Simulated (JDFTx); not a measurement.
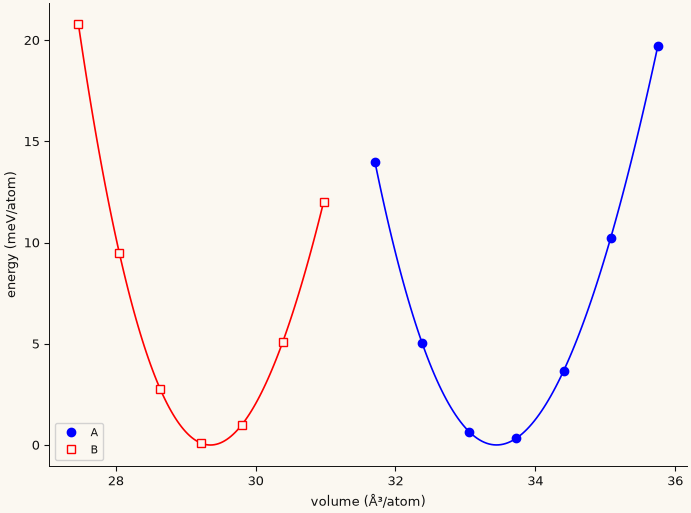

The figure compares two calculations of the energy against volume, each curve from its own zero. The first is for TePb, space group Fm-3m (No. 225).

The cell holds 2 atoms.

Computed with JDFTx 1.7.0 (patched build): plane-wave DFT, no spin polarisation; energies at scaled volumes of the given cell, shape and fractions fixed, counted from the fit's minimum, third-order Birch-Murnaghan fit. Level: PBEsol.

k mesh 7×7×7; occupations Fermi–Dirac; smearing width 0.05 eV; potentials PseudoDojo SR PBEsol 0.4.1 standard; wave cutoff 1088 eV; density cutoff 8708 eV.

In the second, Pb is replaced by In on all its sites, which gives InTe in the same structure.

### Which of A and B is the second calculation, and what did the change do?

B. The equilibrium volume falls from 33.45 to 29.35 Å³/atom (−12 %) and the bulk modulus rises from 44.9 to 48.0 GPa (+6.9 %).

For TePb, limits of the calculation: spin-orbit coupling left out, heavy elements.

V0 and the bulk modulus come from third-order Birch–Murnaghan fits.
